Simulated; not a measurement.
## Run report: NiSi, geometry relaxation (part 2 of 2)

NiSi (Pnma, 8 atoms in the cell); DFT r2SCAN, scalar-relativistic, plane waves, PAW, no spin polarisation; cutoff 500 eV, 7×7×11 k-mesh, Gaussian smearing of 0.1 eV. The structure derives from a Materials Project entry. It belongs to a series of runs on one base structure; here: film's bulk on the substrate's plane, third vector and atoms relaxed.

Geometry of the input (Å; fractional positions):
```
5.4437  0.0000  0.0000
0.0000  5.4437  0.0000
0.0000  0.0000  3.2664
Si 0.8215  0.4166  0.7500
Si 0.1785  0.5834  0.2500
Si 0.3215  0.0834  0.7500
Si 0.6785  0.9166  0.2500
Ni 0.5078  0.3109  0.2500
Ni 0.4922  0.6891  0.7500
Ni 0.0078  0.1891  0.2500
Ni 0.9922  0.8109  0.7500
```

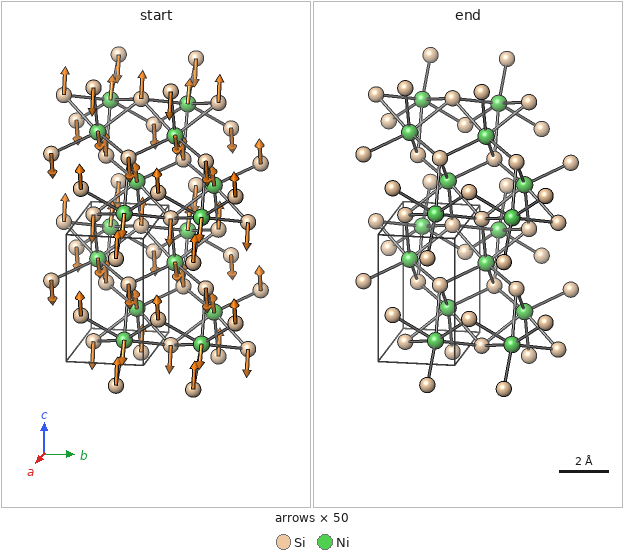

*Before (left) and after (right) the relaxation, at one scale (ball-and-stick view of the cell of the calculation, set on other vectors, repeated 1 × 2 × 2, with bonded neighbours outside it, seen slightly off an axis). The orange arrows give the displacements (without the part carried along by the change of the cell), magnified 50 times.*

Over 3 geometry steps the energy falls by 3.7 meV per atom. Largest force component: 0.33 eV/Å at the start, 0.005 eV/Å at the end. The pressure goes from −3.02 to −1.27 GPa. The largest moves relative to the cell, 0.024 Å, are those of Si1, Si2, Si3 and Si4. Largest moves by element: Si 0.024 Å, Ni 0.022 Å. The drawn cell changes as follows: a = c stay at 5.444 Å, b 3.266 → 3.232 Å (−1.1 %); the volume changes by −1.1 %. Distances before and after: Si1–Ni6 2.327 → 2.286 Å, Si1–Ni7 2.287 → 2.297 Å, Si1–Ni5 2.432 → 2.424 Å. The space group stays Pnma (No. 62). A last SCF at the same geometry on a re-selected plane-wave basis shifts the energy by +0.1 meV per atom. (Atoms are counted from 1 in the order of the input.)

```
basis re-selected at this cell: Δ(F+E_penalty+E_count) = +6.300e-4 eV, ΔP = -0.006 GPa vs the last step (what re-selecting the basis moved, of the pressure what is left beyond the Pulay correction that the steps carried, after the strain that the cell walked since its last selection, with what the two solves' SCF thresholds leave and, on support functions, any second-order correction that the steps lacked; it is no measure of the basis error at this ecutwfc). This SCF's stress stands 4.18e-2 GPa from its target on what of the cell is left free (relax.cell.stress_tol is 1.00e-1 GPa) and its largest allowed force component is 5.01e-3 eV/Å (relax.f_tol is 1.00e-2 eV/Å): within both
SCF converged after 6 iterations
Free energy (F): -25941.019562 eV
Harris-Foulkes:  -25941.019562 eV  (|F-HF|=1.46e-11)
Internal energy: -25941.007842 eV  (E = F + TS)
E sigma→0 (E₀):  -25941.013702 eV
Entropy (-TS):   -0.011720 eV (-1.465 meV/atom)
Fermi energy:    14.863816 eV
--- Per-component energies (eV) ---
  E_band       = -1386.300565
  E_kinetic    = 1311.881019
  E_local      = -17823.643631  (includes V_loc(G=0)·N_el)
  E_nonlocal   = 2652.383842
  E_hartree    = 7682.435318
  E_xc         = -530.392585
  E_vxc        = -683.225790  (∫ρ·V_xc dr)
  E_paw        = -8654.582614  (= ΣΔE_a)
  E_vpaw       = -2253.504188  (= ΣTr[D̂ρ^β])
  E_aug_tail   = 0.000970  (compensation charges beyond the density's cutoff)
  E_vtau       = 44.934805  (kinetic-family band-sum trace: ∫τ·v_τ [+ j·A + Jᵃ·Aᵃ] dr)
  E_ewald      = -10577.584155
  E_core_change = -1.506006  (= ΣΔE_core)
  E_smearing   = -0.011720  (= −TS)
  E_closure    = 0.000000  (closes the sum)
  Σ components = -25941.019562   (vs F -25941.019562, Δ=0.00e0)
--- Forces (eV/Å), atoms counted from 1 ---
  atom   1  Si    -0.00266784     0.00228305     0.00000000
  atom   2  Si     0.00266784    -0.00228305     0.00000000
  atom   3  Si    -0.00266784    -0.00228305     0.00000000
  atom   4  Si     0.00266784     0.00228305     0.00000000
  atom   5  Ni    -0.00141868    -0.00500679     0.00000000
  atom   6  Ni     0.00141868     0.00500679     0.00000000
  atom   7  Ni    -0.00141868     0.00500679     0.00000000
  atom   8  Ni     0.00141868    -0.00500679     0.00000000
  max |Σ_I F_I| component: 2.60e-18 eV/Å
--- Stress (GPa, compression-positive) ---
       -8.441345       0.000000       0.000000
        0.000000       4.678376       0.000000
        0.000000       0.000000      -0.041773
  P = ⅓ Tr σ = -1.2682 GPa (-12.682 kbar)
--- Band table (eV; the first three rows and the last of 96) ---
  k-point 0: bands = ["-92.7434", "-92.7412", "-92.7365", "-92.7343", "-51.7283", "-51.7270", "-51.6939", "-51.6849", "-51.6813", "-51.6811", "-51.6624", "-51.6549", "-51.6302", "-51.6273", "-51.6036", "-51.6007", "1.0555", "4.5875", "5.9420", "6.2358", "7.7469", "8.3304", "10.0938", "10.3954", "10.4310", "10.8306", "10.8733", "10.9434", "11.0364", "11.3716", "11.7465", "11.7883", "11.9025", "12.0605", "12.3062", "12.4515", "12.5414", "12.7348", "12.7752", "12.8351", "12.8996", "13.3335", "13.6906", "14.4567", "15.0262", "15.9947", "18.8973", "19.7971", "19.9677", "20.7044", "20.7312", "20.7321", "21.2392"]
  k-point 1: bands = ["-92.7432", "-92.7410", "-92.7366", "-92.7344", "-51.7276", "-51.7263", "-51.6938", "-51.6850", "-51.6829", "-51.6825", "-51.6622", "-51.6550", "-51.6294", "-51.6266", "-51.6043", "-51.6014", "1.1779", "4.6885", "6.0156", "6.3418", "7.8566", "8.3779", "10.1631", "10.2557", "10.4820", "10.6118", "10.7987", "11.0591", "11.0715", "11.3599", "11.6371", "11.7559", "11.9370", "12.0565", "12.3182", "12.3821", "12.4546", "12.5326", "12.7420", "12.8593", "13.2362", "13.3851", "13.7260", "13.9688", "15.0496", "16.0804", "17.8215", "19.0626", "19.6598", "20.2343", "21.0093", "21.1384", "21.2428"]
  k-point 2: bands = ["-92.7427", "-92.7406", "-92.7369", "-92.7348", "-51.7255", "-51.7243", "-51.6937", "-51.6871", "-51.6862", "-51.6854", "-51.6617", "-51.6554", "-51.6275", "-51.6247", "-51.6063", "-51.6034", "1.5430", "4.9873", "6.2285", "6.6365", "8.1673", "8.4703", "9.9501", "10.0074", "10.2645", "10.5831", "10.6636", "11.1291", "11.2770", "11.3224", "11.4262", "11.6934", "11.8853", "12.0756", "12.1466", "12.2481", "12.4034", "12.4789", "12.6577", "12.8855", "13.3293", "13.5136", "13.6081", "13.8167", "15.0861", "16.2333", "16.4100", "17.6997", "18.1301", "19.5487", "20.4193", "20.7235", "21.2918"]
  k-point 95: bands = ["-92.7392", "-92.7391", "-92.7381", "-92.7380", "-51.7126", "-51.7126", "-51.7069", "-51.7069", "-51.6764", "-51.6761", "-51.6697", "-51.6695", "-51.6177", "-51.6175", "-51.6144", "-51.6143", "5.3491", "5.5463", "6.1856", "6.2637", "7.7104", "7.8178", "8.4349", "8.5547", "10.8938", "10.9584", "11.0778", "11.1143", "11.1557", "11.2155", "11.3028", "11.3712", "11.9454", "12.0149", "12.0412", "12.1274", "12.5168", "12.5432", "12.6319", "12.6624", "12.9343", "12.9369", "13.0606", "13.0695", "16.7403", "17.2604", "17.5002", "17.6226", "18.3283", "18.5285", "18.6666", "19.0880", "20.2538"]
--- Relaxed structure (4 steps of the walk, 4 accepted, 1 SCFs on fresh bases) ---
  F+E_penalty+E_count = -25941.01956216 eV   max|allowed force component| = 5.007e-3 eV/Å   (the final SCF, on the basis selected at the relaxed cell)
  cell:  # Å, volume = 95.7719 Å³
    - [5.44370238, 0.0, 0.0]
    - [0.0, 5.44370238, 0.0]
    - [0.0, 0.0, 3.231835799722478]
  atoms:
    - { symbol: Si, position: [0.8202689938092013, 0.42091998276720033, 0.7499999999999999] }
    - { symbol: Si, position: [0.17973100619079865, 0.5790800172327997, 0.25] }
    - { symbol: Si, position: [0.3202689938092013, 0.07908001723279963, 0.7499999999999999] }
    - { symbol: Si, position: [0.6797310061907986, 0.9209199827672002, 0.25] }
    - { symbol: Ni, position: [0.5058489667748566, 0.3145456482523026, 0.25] }
    - { symbol: Ni, position: [0.49415103322514325, 0.6854543517476973, 0.7499999999999999] }
    - { symbol: Ni, position: [0.005848966774856607, 0.1854543517476974, 0.25] }
    - { symbol: Ni, position: [0.9941510332251434, 0.8145456482523025, 0.7499999999999999] }
```

### Trajectory as extended XYZ (Å, eV, eV/Å), 5 frames, from step=1 to step=5
```
8
Lattice="5.4437 0.0000 0.0000 0.0000 5.4437 0.0000 0.0000 0.0000 3.2664" Properties=species:S:1:pos:R:3:forces:R:3 step=1 energy=-25940.99081 pressure_GPa=-3.02
Si    4.4719    2.2679    2.4498   -0.1705   0.1851   0.0000
Si    0.9718    3.1758    0.8166    0.1705  -0.1851   0.0000
Si    1.7501    0.4539    2.4498   -0.1705  -0.1851   0.0000
Si    3.6936    4.9898    0.8166    0.1705   0.1851   0.0000
Ni    2.7643    1.6925    0.8166   -0.0937   0.3318   0.0000
Ni    2.6794    3.7512    2.4498    0.0937  -0.3318   0.0000
Ni    0.0424    1.0294    0.8166   -0.0937  -0.3318   0.0000
Ni    5.4013    4.4143    2.4498    0.0937   0.3318   0.0000
8
Lattice="5.4437 0.0000 0.0000 0.0000 5.4437 0.0000 0.0000 0.0000 3.2538" Properties=species:S:1:pos:R:3:forces:R:3 step=2 energy=-25941.00792 pressure_GPa=-2.45
Si    4.4709    2.2758    2.4404   -0.1215   0.1290   0.0000
Si    0.9728    3.1679    0.8135    0.1215  -0.1290   0.0000
Si    1.7490    0.4461    2.4404   -0.1215  -0.1290   0.0000
Si    3.6947    4.9976    0.8135    0.1215   0.1290   0.0000
Ni    2.7607    1.7010    0.8135   -0.0652   0.2017   0.0000
Ni    2.6830    3.7427    2.4404    0.0652  -0.2017   0.0000
Ni    0.0388    1.0208    0.8135   -0.0652  -0.2017   0.0000
Ni    5.4049    4.4229    2.4404    0.0652   0.2017   0.0000
8
Lattice="5.4437 0.0000 0.0000 0.0000 5.4437 0.0000 0.0000 0.0000 3.2283" Properties=species:S:1:pos:R:3:forces:R:3 step=3 energy=-25941.02002 pressure_GPa=-0.99
Si    4.4635    2.2941    2.4212    0.0160  -0.0200   0.0000
Si    0.9802    3.1496    0.8071   -0.0160   0.0200   0.0000
Si    1.7417    0.4278    2.4212    0.0160   0.0200   0.0000
Si    3.7020    5.0159    0.8071   -0.0160  -0.0200   0.0000
Ni    2.7512    1.7118    0.8071    0.0203  -0.0056   0.0000
Ni    2.6925    3.7319    2.4212   -0.0203   0.0056   0.0000
Ni    0.0294    1.0101    0.8071    0.0203   0.0056   0.0000
Ni    5.4143    4.4336    2.4212   -0.0203  -0.0056   0.0000
8
Lattice="5.4437 0.0000 0.0000 0.0000 5.4437 0.0000 0.0000 0.0000 3.2318" Properties=species:S:1:pos:R:3:forces:R:3 step=4 energy=-25941.02019 pressure_GPa=-1.26
Si    4.4653    2.2914    2.4239   -0.0027   0.0023   0.0000
Si    0.9784    3.1523    0.8080    0.0027  -0.0023   0.0000
Si    1.7434    0.4305    2.4239   -0.0027  -0.0023   0.0000
Si    3.7003    5.0132    0.8080    0.0027   0.0023   0.0000
Ni    2.7537    1.7123    0.8080   -0.0014  -0.0050   0.0000
Ni    2.6900    3.7314    2.4239    0.0014   0.0050   0.0000
Ni    0.0318    1.0096    0.8080   -0.0014   0.0050   0.0000
Ni    5.4119    4.4341    2.4239    0.0014  -0.0050   0.0000
8
Lattice="5.4437 0.0000 0.0000 0.0000 5.4437 0.0000 0.0000 0.0000 3.2318" Properties=species:S:1:pos:R:3:forces:R:3 step=5 energy=-25941.01956 pressure_GPa=-1.27
Si    4.4653    2.2914    2.4239   -0.0027   0.0023   0.0000
Si    0.9784    3.1523    0.8080    0.0027  -0.0023   0.0000
Si    1.7434    0.4305    2.4239   -0.0027  -0.0023   0.0000
Si    3.7003    5.0132    0.8080    0.0027   0.0023   0.0000
Ni    2.7537    1.7123    0.8080   -0.0014  -0.0050   0.0000
Ni    2.6900    3.7314    2.4239    0.0014   0.0050   0.0000
Ni    0.0318    1.0096    0.8080   -0.0014   0.0050   0.0000
Ni    5.4119    4.4341    2.4239    0.0014  -0.0050   0.0000
```

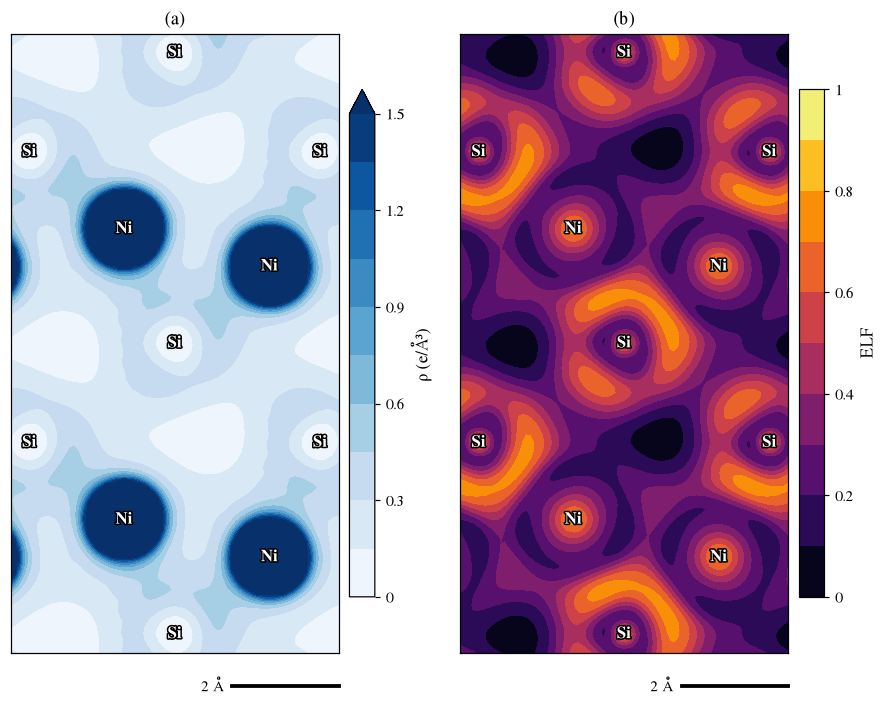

*(a) valence pseudo-density; (b) electron localisation function on the (010) plane of the conventional cell.*

The section cuts through Si and Ni sites. Si–Ni (2.29 Å): ρ at the midpoint is about 0.5 e/Å³; the ELF is about 0.50 at the midpoint. Si–Ni (2.34 Å): ρ at the midpoint is about 0.47 e/Å³; the ELF is about 0.50 at the midpoint. Away from the nuclei the density in this plane falls to 0.08 e/Å³ at its lowest. The strong features right at Ni lie inside the PAW spheres (semicore, d or f shells) and say nothing about bonding. The plotted fields are those of the smooth pseudo-waves, so they aren't physical inside the PAW spheres.

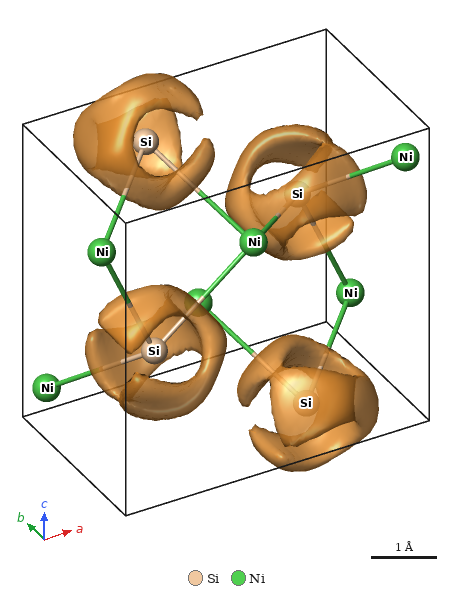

*Isosurface of the ELF at 0.65 (orange), seen at an oblique angle. Only the valence region is drawn (cores and ρ < 0.01 e/Å³ removed). Sticks mark near contacts. The outline is the cell set on symmetry axes.*

Values along some short contacts: Si–Ni (2.29 Å): the ELF is about 0.50 at the midpoint. Si–Ni (2.34 Å): the ELF is about 0.50 at the midpoint.

### Key numbers

| quantity | value |
| --- | --- |
| outcome | converged |
| space group (tolerance 0.01 Å) | Pnma (62) |
| electrons treated | 88 |
| free energy | −25941.0196 eV |
| Fermi energy | 14.864 eV |
| gap on the k-point mesh | none (metallic) |
| pressure | −1.27 GPa |
| final volume | 95.77 Å³ |
| largest force (length of the vector) at the end | 0.005 eV/Å |
| final cell | a = 5.444 Å, b = 5.444 Å, c = 3.232 Å, α = 90.00°, β = 90.00°, γ = 90.00° |
| wall time | 97 s (CPU time 12 min) |
| peak memory | 1.1 GiB |

The run has no spin polarisation, so a magnetic state may lie lower.

Hardware used: 8 threads of Arm Neoverse N1. The host was shared, and the program was a development build.
